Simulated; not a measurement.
```
Ge Sb Te
1.0
     4.32840    0.00000    0.00000
    -2.16420    3.74850    0.00000
     0.00000    0.00000   17.70150
Ge Sb Te
2 2 5
Direct
  0.00000 0.00000 0.33774
  0.00000 0.00000 0.66226
  0.33333 0.66667 0.11665
  0.66667 0.33333 0.88335
  0.00000 0.00000 0.00000
  0.33333 0.66667 0.78140
  0.66667 0.33333 0.21860
  0.33333 0.66667 0.42022
  0.66667 0.33333 0.57978
```

Space group P-3m1; a point of a scan over the structure, not its minimum; a structure from a database of computed crystals, not necessarily the ambient phase; not relaxed (largest force 0.5 eV/Å); computed pressure about −4 GPa in this cell; PAW files of the earlier set (soft_1).

Theory: DFT PBEsol, scalar-relativistic, plane waves, PAW.

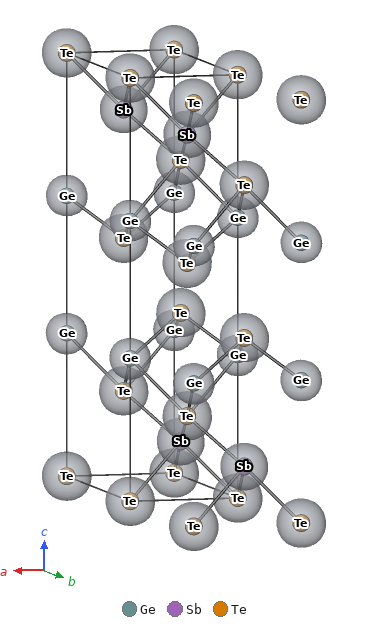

Ge₂Sb₂Te₅. Isosurface of the valence charge density (pseudo) at 0.6 e/Å³ (grey), seen at an oblique angle. Sticks mark near contacts.

The density is the valence pseudo-density of a PAW calculation; it isn't the true density close to the nuclei.

Question: How is the density connected at this value?

Answer: At this value the density breaks into separate islands; it holds about 70 % of the electrons treated as valence (semicore included). It bridges none of the near contacts. It is pinched off along the sampled Ge–Te (2.89 Å), Sb–Te (3.08 Å), Sb–Te (3.24 Å) and Ge–Te (3.27 Å) contacts. On the grid the lowest density along these lines, outside the cores, is 0.3 e/Å³ (Ge–Te, 2.89 Å), 0.27 e/Å³ (Sb–Te, 3.08 Å), 0.2 e/Å³ (Sb–Te, 3.24 Å) and 0.15 e/Å³ (Ge–Te, 3.27 Å).

Cost: the PBEsol single point behind this (9 atoms in its input) took 45 s of wall time on 2 threads of Arm Neoverse N1, with a peak memory of 0.81 GiB. The command was `dft run input.yaml --threads 2 --pin off --max-ram 4096MiB --backend cpu --events-out ev --progress --plain --runs-dir out`. The host was shared, so the time is rough. The program was a development build.
